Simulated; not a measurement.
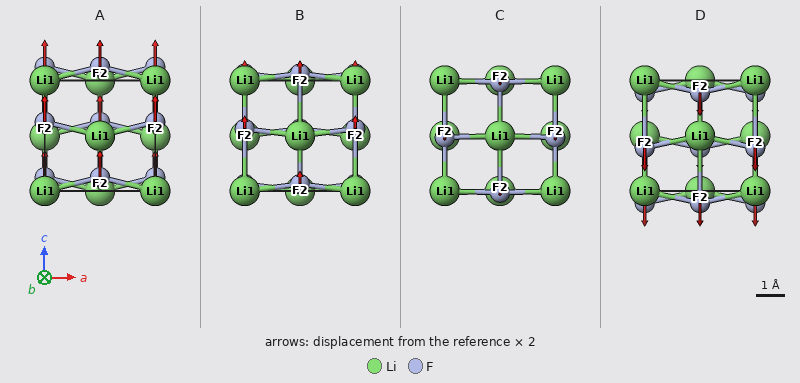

A scan of solid LiF (Fm-3m) along one coordinate. The picture is a ball-and-stick view of the conventional cell (4 times the calculation's cell), seen along the b axis. Red arrows: displacements from the reference. Lengths and directions refer to the drawn axes.

Theory: DFT r2SCAN, scalar-relativistic, plane waves, PAW. Settings: plane-wave cutoff 500 eV; k-point mesh 10 × 10 × 10; occupations gaussian; smearing width 0.05 eV; no spin polarisation. Energies (free energies at the smearing named) are counted from the cell as listed in its source, which wasn't relaxed.

Q: Which coordinate changes from frame to frame?

A: The whole F sublattice is shifted rigidly, towards the nearest copy of atom 1 (Li) at 2.014 Å, all else fixed. In the frames the displacement is −0.50 Å (A), −0.25 Å (B), 0.0625 Å (C), 0.4375 Å (D). Their energies are 507 meV/cell, 68 meV/cell, 3 meV/cell, 327 meV/cell.

Cost: 9 of the runs behind this (r2SCAN single point; inputs of 2 atoms) took 1.4 to 4.8 s of wall time each (median 3.4 s), on one thread of Arm Neoverse V2. The hosts were shared, and the program was a development build.
